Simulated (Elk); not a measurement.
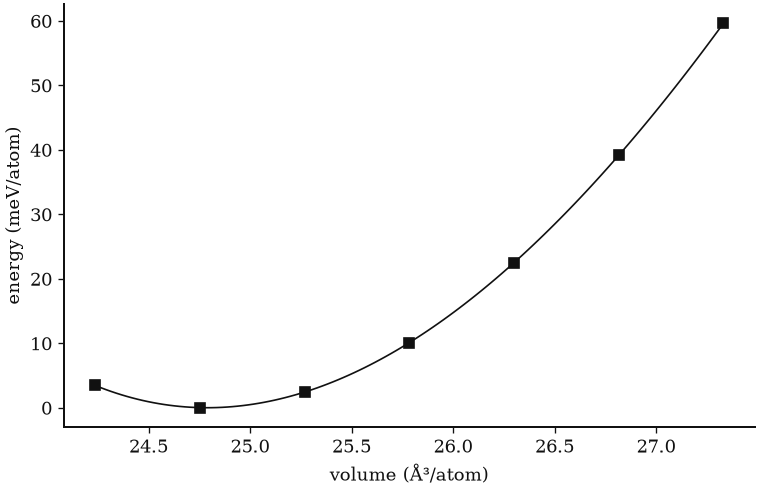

Plotted: energy against volume for ZrSe₂, space group P-3m1 (No. 164).

Starting cell:
```
CELL_PARAMETERS angstrom
3.79800 0.00000 0.00000
-1.89900 3.28916 0.00000
0.00000 0.00000 6.19200
ATOMIC_POSITIONS crystal
Zr 0.00000 0.00000 0.00000
Se 0.66667 0.33333 0.75000
Se 0.33333 0.66667 0.25000
```

Calculation (Elk 11.2.3 (patched build)): all-electron LAPW DFT, no spin polarisation; energies at scaled volumes of the given cell, shape and fractions fixed, counted from the fit's minimum, third-order Birch-Murnaghan fit. Level: LDA.

```csv
setting,value
k mesh,8×8×5
occupations,Fermi–Dirac
smearing width,0.05 eV
potentials,APW+lo converged
program settings,rgkmax 10
```

This calculation gives: equilibrium volume 24.79 Å³/atom and bulk modulus 86.6 GPa.

Now Zr is replaced by Sn on all its sites, which gives SnSe₂ in the same structure. How do these quantities change?

The equilibrium volume rises from 24.79 to 26.02 Å³/atom (+5.0 %) and the bulk modulus falls from 86.6 to 69.1 GPa (−20 %).

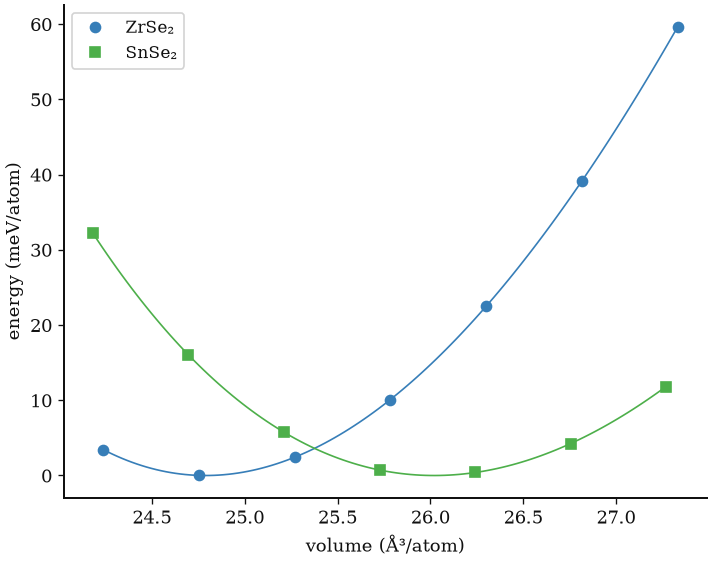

The two results together.

For both, limits of the calculation: the atomic fractions, and in a volume scan the shape, are frozen while scaling, which makes layered, chain and framework solids too stiff.

V0 and the bulk modulus come from third-order Birch–Murnaghan fits.

Of two timed runs behind this (LDA equation of state; inputs of 3 atoms), the shorter needed 11 min of wall time and the longer 12 min, on 4 threads of Arm Neoverse V1 or Arm Neoverse V2. Launch command: `OMP_NUM_THREADS=4 elk`. The hosts were shared with other jobs.
